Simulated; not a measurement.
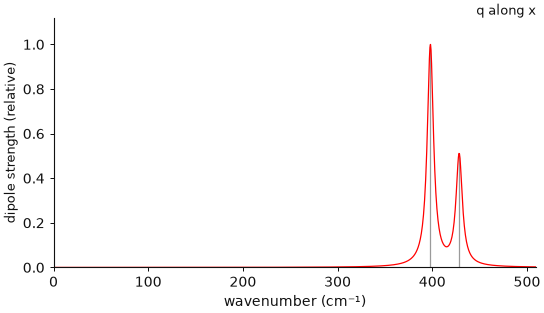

The figure shows the polar optical modes, transverse and longitudinal, approaching the zone centre along x for GaP, space group F-43m (No. 216). Lines are broadened by Lorentzians of 8 cm⁻¹ full width; the spectrum is scaled to its strongest line.

The given structure:
```
CELL_PARAMETERS angstrom
0.00000 2.64559 2.64559
2.64559 0.00000 2.64559
2.64559 2.64559 0.00000
ATOMIC_POSITIONS crystal
Ga 0.00000 0.00000 0.00000
P 0.75000 0.75000 0.75000
```

How it was computed, with an electronic-structure code: optical phonons of an insulator on the approach to the zone centre along x, y and z with the field of polar modes, imaginary frequencies are negative; plane waves with PAW datasets. Level: PBE, no spin polarisation.

wave cutoff 420 eV; k mesh 10×10×10; occupations fixed; pressure 12 GPa.

Which of the stronger lines are transverse and which longitudinal?

Answer. The transverse (TO, twofold) lines lie at 398.0 and the longitudinal (LO) ones at 428.4 cm⁻¹, the same along x, y and z by the cubic symmetry.

Keep in mind: response not fully shown to be converged on the k mesh.

The computed values:

```csv
at,frequency (cm⁻¹),degeneracy,dipole strength ((D/Å)²/amu)
x,398.0,2,8.64
x,428.4,1,4.32
```

Cost: the PBE phonon run behind this took 91 s of wall time on one thread of Arm Neoverse V1, with a peak memory of 0.61 GiB. Launch command: `dft run input.yaml --threads 1 --pin off --max-ram 3072MiB --backend cpu --events-out ev --progress --plain --runs-dir out`. The host was shared, so the time is rough. The program was a development build.
